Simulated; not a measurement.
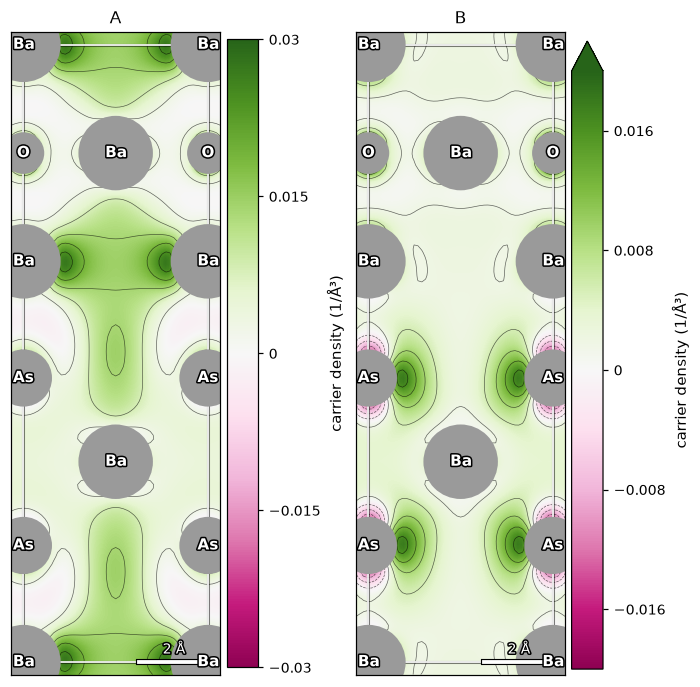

Ba₄As₂O, doped once with holes and once with electrons (0.1 e in the calculation's cell of 7 atoms, uniform background, atoms fixed). Each panel shows the carrier's density (positive where it sits) on the (010) plane of the conventional cell; grey discs cover the cores. Cores are masked to 1.0 Å (Ba), 0.8 Å (As) and 0.6 Å (O).

Space group I4/mmm. The cell comes from a database of computed structures, not from a measurement.

Computed with DFT PBE, scalar-relativistic, plane waves, PAW.

Question: Which panel shows the hole and which the electron?

Answer: A is the electron: outside the cores it is densest at the edge of the masked core of Ba; it divides as Ba about 60 %, As about 40 % and O little. B is the hole: outside the cores it is densest 1.0 Å from an arsenic nucleus; it divides as As about 60 %, Ba about 35 % and O little. Shares are sums over atomic cells sized by the Bader volumes, which fill 50 % (Ba), 40 % (As) and under 10 % (O) of the cell, so only an excess over these marks a preference; they are shares of the net change, screening included, and the band-edge orbitals themselves can be more concentrated.

Run times: 47 s (electron) and 47 s (hole), on 2 threads of Arm Neoverse N1, on a shared host.
